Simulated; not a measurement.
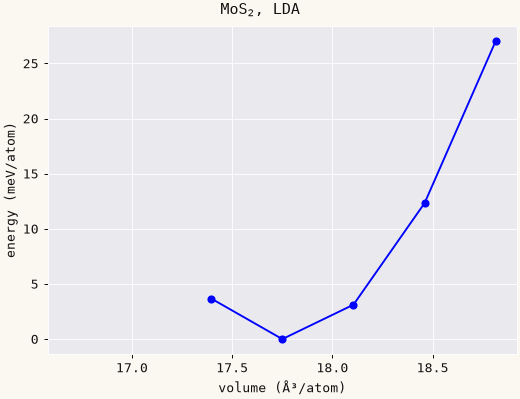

The picture above shows the energy against volume for MoS₂, space group R-3m (No. 166).

The given structure:
```xyz
3
Lattice="1.5855 0.9154 6.1150 -1.5855 0.9154 6.1150 0.0000 -1.8308 6.1150" Properties=species:S:1:pos:R:3 pbc="T T T"
Mo    0.0000    0.0000    0.0000
S     0.0000    0.0000    4.5862
S     0.0000    0.0000   13.7587
```

How it was computed, with an electronic-structure code: plane-wave DFT, no spin polarisation; energies at scaled volumes of the given cell, shape and fractions fixed, counted from the fit's minimum, third-order Birch-Murnaghan fit. Level: LDA.

- k mesh: 10×10×10
- occupations: Fermi–Dirac
- smearing width: 0.05 eV
- potentials: built-in PAW
- wave cutoff: 420 eV
- density cutoff: 1680 eV

The points at volume 16.685 Å³/atom and 17.040 Å³/atom are left out of the plot. What values does the calculation give there?

```csv
volume (Å³/atom),energy (meV/atom)
16.685,34.63
17.040,14.94
```

Caveats: shape and atomic fractions are frozen while scaling, which makes layered, chain and framework solids too stiff.

Cost: the LDA equation of state behind this (3 atoms in its input) needed 35 s on 2 threads of Arm Neoverse N1. The host was shared, so the time is rough. The program was a development build.
